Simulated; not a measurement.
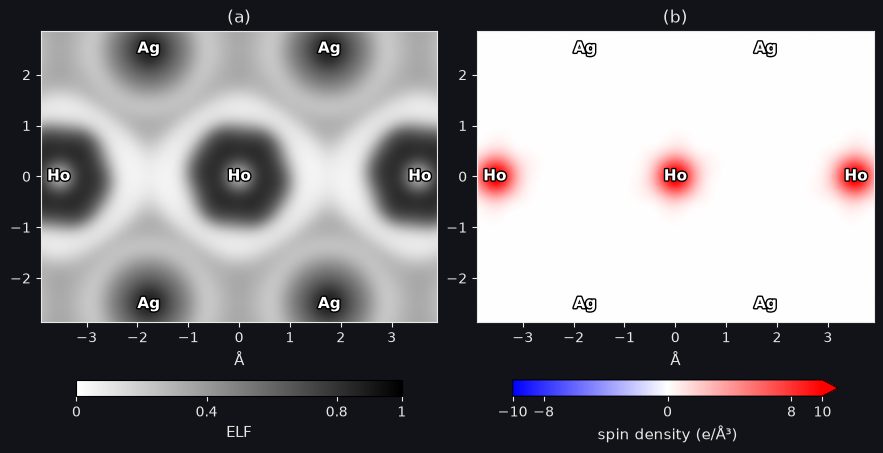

Figure 1: HoAg. (a) ELF; (b) spin density (up minus down) on the (011̄) plane of the conventional cell.

Space group Pm-3m; computed pressure about 7 GPa in this cell; the SCF solution may not be the lowest one; no Hubbard U on the f states and no spin–orbit coupling; the program warned that a lower state may break the symmetry and an open shell was started evenly filled; spin-polarised.

Level of theory: Kohn-Sham DFT of a periodic cell, PBE, built-in PAW.

**What do the fields say about this system?**

- The section cuts through Ho and Ag sites.
- Ho–Ag (3.08 Å): the ELF is about 0.20 at the midpoint: no localised pair shows between them.
- The features right at Ho and Ag lie inside the PAW spheres, where the map follows smoothed inner orbitals and isn't to be read closely.
- The largest spin moments sit on Ho: +3.5 μB in one cell of 2 atoms: parallel main moments, as the calculation's own cell holds one site of this kind. The cell of the calculation (2 atoms) carries 3.5 μB of net spin moment.

Timing: the PBE single point behind this (2 atoms in its input) took 43 s (wall time) on 2 threads of Arm Neoverse V2, with a peak memory of 0.44 GiB. The command was `dft run input.yaml --threads 2 --pin off --max-ram 5120MiB --backend cpu --events-out ev --progress --plain --runs-dir out`. The host was shared, and the program was a development build.
